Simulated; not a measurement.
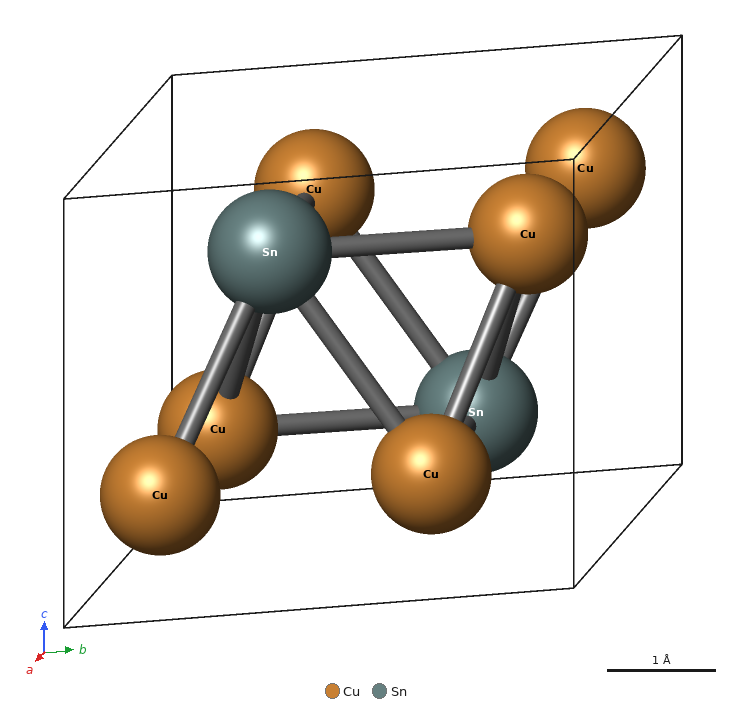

A ball-and-stick rendering, viewed slightly off an axis. The parallelepiped is the conventional unit cell.

Cu₃Sn, space group P6_3/mmc (No. 194), a = 5.02 Å, b = 5.02 Å, c = 4.12 Å, α = 90.00°, β = 90.00°, γ = 120.00°.

Setup: DFT PBEsol, scalar-relativistic, plane waves, PAW; 420 eV cutoff, 12×12×10 k-mesh, Gaussian smearing of 0.15 eV, no spin polarisation.

What is the band gap, if any?

Answer. No gap: in this calculation bands cross the Fermi level.

State the hydrostatic pressure.

Answer. The computed pressure is 46.7 GPa (compressed: it would expand). The stress isn't hydrostatic: its largest component is 50.8 GPa in size.

Provenance: a structure listed in the Materials Project. The cell was then strained or its atoms displaced on purpose. It was the input of a calculation with the program.

At this level of theory the run's own cell isn't at rest (compressed, at 47 GPa and forces up to 0.7 eV/Å), so its distances can differ from those at equilibrium, the more so the softer the solid.

The PBEsol single point behind this (8 atoms in its input) took 13 s (wall time) on 2 threads of Intel Xeon 6975P-C (Granite Rapids), with a peak memory of 0.92 GiB. The host was shared, so the time is rough. The program was a development build.
